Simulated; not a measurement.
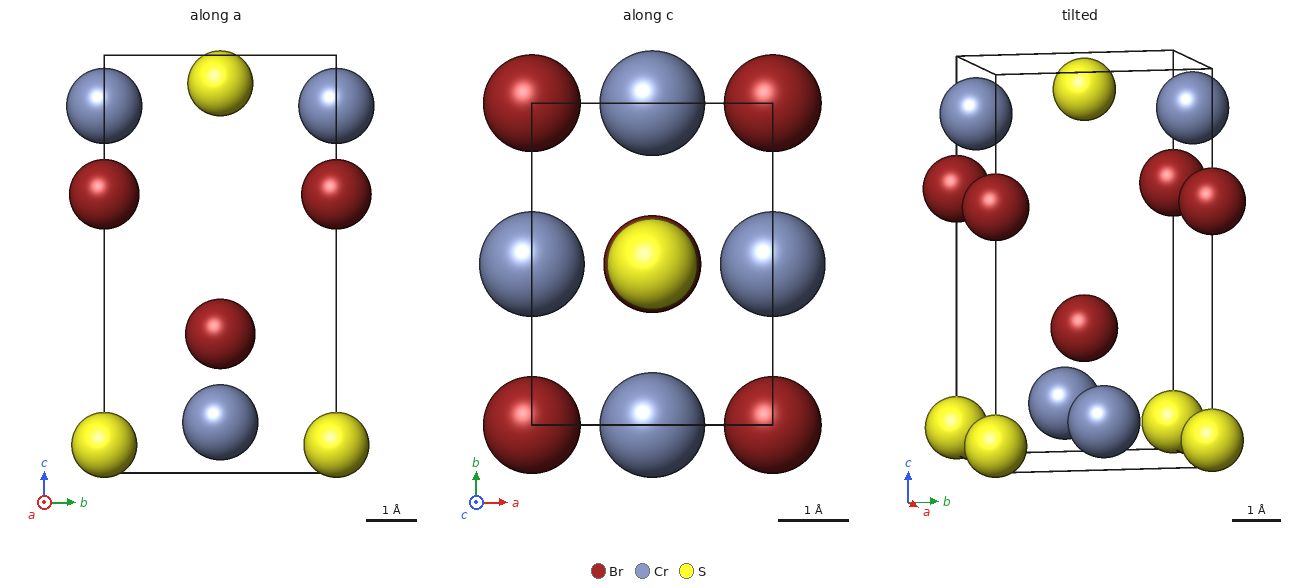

The image is a spheres-only drawing of a crystal, viewed along the a axis, along the c axis and slightly off an axis. The frame is the conventional unit cell; atoms at its boundary are shown with their periodic copies.

The cell is given by a = 3.488 Å, b = 4.660 Å, c = 8.387 Å, α = 90.00°, β = 90.00°, γ = 90.00°.

Q: Which compound is drawn?

A: CrSBr. The cell holds 2 Cr, 2 S, 2 Br, counting shared atoms by their share.

Q: Identify the space group.

A: Pmmn (No. 59), with Br on 2a, Cr on 2b and S on 2a.

Source of the structure: a structure listed in the Materials Project. The picture shows the end point of a geometry optimisation with the program, DFT PBEsol, scalar-relativistic, plane waves, PAW.

Timing: the PBEsol cell relaxation behind this (6 atoms in its input) took 4.5 min on 4 threads of Intel Xeon at 2.5 GHz (Skylake/Cascade Lake), with a peak memory of 0.82 GiB. The host was shared, so the time is rough. The program was a development build.
